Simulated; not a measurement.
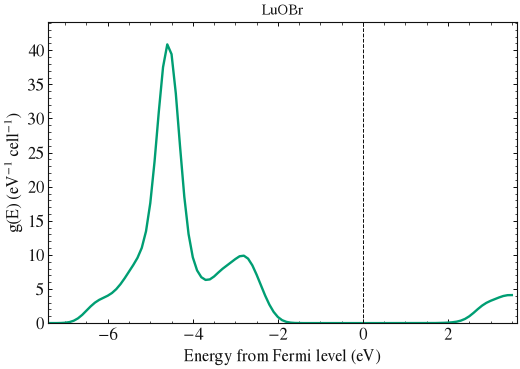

Density of states of LuOBr, space group P4/nmm, 6 atoms in the cell, relaxed with r2SCAN+rVV10 (a = 3.743 Å, c = 8.292 Å (tetragonal axes)). Level of theory: PBE, built-in PAW set, no spin polarisation, no spin-orbit coupling, 8×8×4 k mesh, 420 eV cutoff, Fermi-Dirac smearing of 0.02 eV. Energies are counted from the Fermi level. The DOS curve is built from the levels of the k mesh with Gaussians 0.55 eV wide, which also blur the band edges; ripples of that width can come from the mesh.

There is a gap; over the k points computed it is 4.20 eV (direct to within 0.02 eV). Within the window shown, the tallest peak of the filled states lies 2.5 eV under the valence-band top, at about 41 states per eV and cell.

Spin-orbit coupling is left out, which matters for Lu and Br. LDA, GGA and most meta-GGA functionals understate gaps. Semilocal functionals put the filled 4f levels of Lu too high. The cell is at 4 GPa in this functional.

Run time: the PBE band structure behind this (6 atoms in its input) took 12 s on 2 threads of AMD EPYC 7R13 (Zen 3). Launch command: `dft run input.yaml --threads 2 --pin off --max-ram 29491MiB --backend cpu --events-out ev --progress --plain --runs-dir out`. The host was shared with other jobs. The program was a development build.
